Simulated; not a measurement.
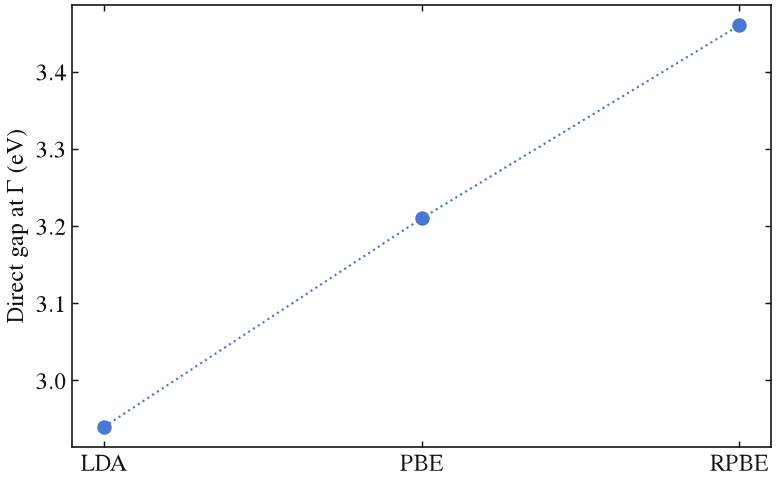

Direct gap at Γ, by several methods on one cell of CaSe, space group P1 (No. 1), 2 atoms in the cell, atoms moved at random, drawn with an rms of 0.02 Å; a = 4.67 Å, b = 4.67 Å, c = 4.67 Å, α = 60.00°, β = 60.00°, γ = 60.00°. All runs are without spin-orbit coupling and carry no moments. The smallest gap is indirect or lies off these points.

Q: How do the methods rank at Γ?

A: From low to high: LDA 2.94, PBE 3.21, RPBE 3.46 eV.

| method | program | Γ (eV) |
| --- | --- | --- |
| LDA | LAPW | 2.94 |
| PBE | LAPW | 3.21 |
| RPBE | LAPW | 3.46 |

Settings. LDA: all-electron LAPW, 7×7×7 k mesh in the self-consistent step, Fermi-Dirac smearing of 0.02 eV. PBE: all-electron LAPW, 7×7×7 k mesh, Gaussian smearing of 0.05 eV. RPBE: all-electron LAPW, 7×7×7 k mesh, Gaussian smearing of 0.05 eV.

Spin-orbit coupling is left out, which matters for Se. LDA, GGA and most meta-GGA functionals understate gaps. The cell comes from a database of computed structures, and whether it is the stable form of this composition wasn't checked. Over all k points computed the smallest gap is 2.86 eV in LDA, 3.13 eV in PBE and 3.38 eV in RPBE, from the valence top at a point off the named ones to the conduction bottom at Γ, and such a mesh can miss a smaller one.

Timing: 3 timed runs behind this (inputs of 2 atoms) took 77 to 88 s of wall time each, on one thread of Intel Xeon at 2.7 GHz. Among them: RPBE single point, 84 s; PBE single point, 88 s. Launch command: `dft run input.yaml --threads 1 --pin off --max-ram 3072MiB --backend cpu --events-out ev --progress --plain --runs-dir out`. This isn't a like-for-like benchmark. The hosts were shared, and the program was a development build.
